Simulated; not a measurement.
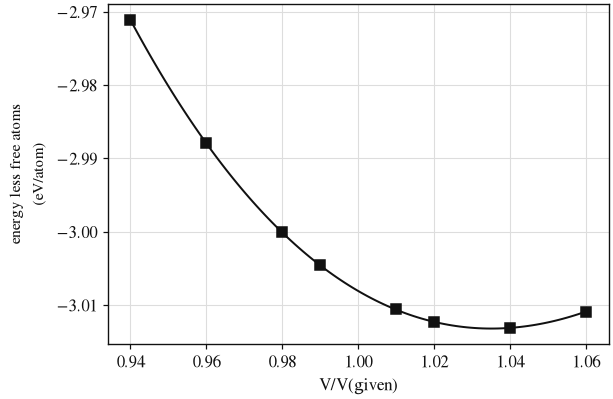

The figure shows the energy less free atoms against V/V(given).

How it was computed, with an electronic-structure code: periodic Kohn-Sham DFT of a crystal at fixed atoms, scaled to the stated factor times the given cell; pressure positive in compression, energy less spherical unpolarised free atoms. Level: PBE.

Q: For which of these solids was it computed?
A. InP, Fm-3m (No. 225), 23.3 Å³/atom
B. ZnSe, F-43m (No. 216), 22.8 Å³/atom
C. RbLaS₂, R-3m (No. 166), 30.5 Å³/atom

A: B, ZnSe: energy less free atoms from −3.0131 eV/atom to −2.9711 eV/atom, V0 23.56 Å³/atom, B0 56.9 GPa. The others give: RbLaS₂, energy less free atoms from −5.3914 eV/atom to −5.3726 eV/atom; InP, energy less free atoms from −3.9445 eV/atom to −3.8541 eV/atom.

For InP, limits of the calculation: the volumes run don't bracket the minimum of the energy, so any equilibrium value is extrapolated.

For RbLaS₂, limits of the calculation: no spin-orbit coupling on heavy atoms; the atomic fractions, and in a volume scan the shape, are frozen while scaling, which makes layered, chain and framework solids too stiff.

Run times: 24 timed runs behind this (inputs of 2 to 4 atoms) took 14 to 42 s of wall time each (median 18 s), on one thread of various AMD EPYC and Intel Xeon processors. The hosts were shared, and the program was a development build.
